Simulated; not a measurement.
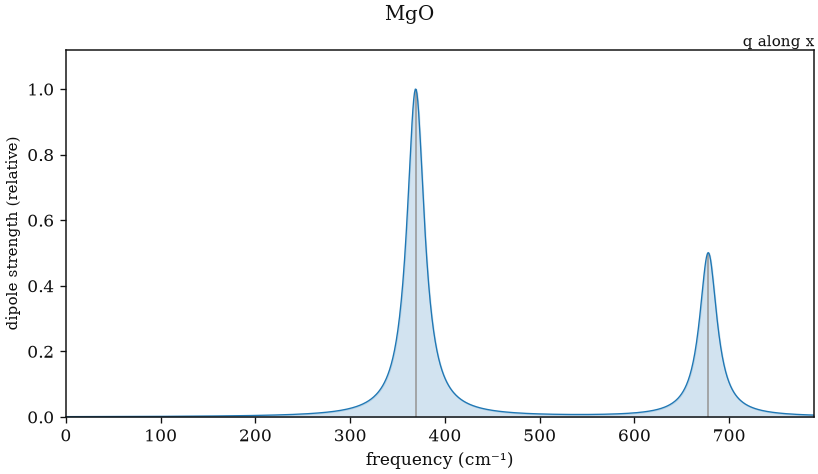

Figure. Polar optical modes, transverse and longitudinal, approaching the zone centre along x for MgO, space group Fm-3m (No. 225). Lines are broadened by Lorentzians of 23 cm⁻¹ full width; the spectrum is scaled to its strongest line.

The transverse (TO, twofold) lines lie at 369.1 and the longitudinal (LO) ones at 677.9 cm⁻¹, the same along x, y and z by the cubic symmetry.

How it was computed, with an electronic-structure code: optical phonons of an insulator on the approach to the zone centre along x, y and z with the field of polar modes, imaginary frequencies are negative; plane waves with PAW datasets. Level: PBEsol, no spin polarisation.

| setting | value |
| --- | --- |
| wave cutoff | 420 eV |
| k mesh | 10×10×10 |
| occupations | fixed |
| volume relative to the relaxed cell | 1.02 |

The given structure:
```cif
data_structure
_symmetry_space_group_name_H-M 'P 1'
_symmetry_Int_Tables_number 1
_cell_length_a 2.9996
_cell_length_b 2.9996
_cell_length_c 2.9996
_cell_angle_alpha 60.000
_cell_angle_beta 60.000
_cell_angle_gamma 60.000
_cell_volume 19.08
loop_
_atom_site_label
_atom_site_type_symbol
_atom_site_fract_x
_atom_site_fract_y
_atom_site_fract_z
_atom_site_occupancy
Mg1 Mg 0.00000 0.00000 0.00000 1
O1 O 0.50000 0.50000 0.50000 1
```

Input file:
```
crystal:
  lattice:
    - [0.0, 2.1210399572, 2.1210399572]
    - [2.1210399572, 0.0, 2.1210399572]
    - [2.1210399572, 2.1210399572, 0.0]
  atoms:
    - { symbol: Mg, position: [0.0, 0.0, 0.0] }
    - { symbol: O, position: [0.5, 0.5, 0.5] }
basis:
  ecutwfc: 420
kpoints:
  mp_grid: { grid: [10, 10, 10] }
hamiltonian:
  xc: pbesol
scf:
  occupations: { method: fixed }
output:
  eigenvalues: true
phonons:
  method: dfpt
  dielectric: true
  rigid_motions: translations
  eigenvectors: true
```

Command:
```bash
dft run input.yaml --threads 1 --pin off --max-ram 3072MiB --backend cpu --events-out ev --progress --plain --runs-dir out
```

Cost: the PBEsol phonon run behind this took 7.4 s of wall time on one thread of Intel Xeon Platinum 8488C (Sapphire Rapids), with a peak memory of 0.44 GiB. The host was shared, so the time is rough. The program was a development build.
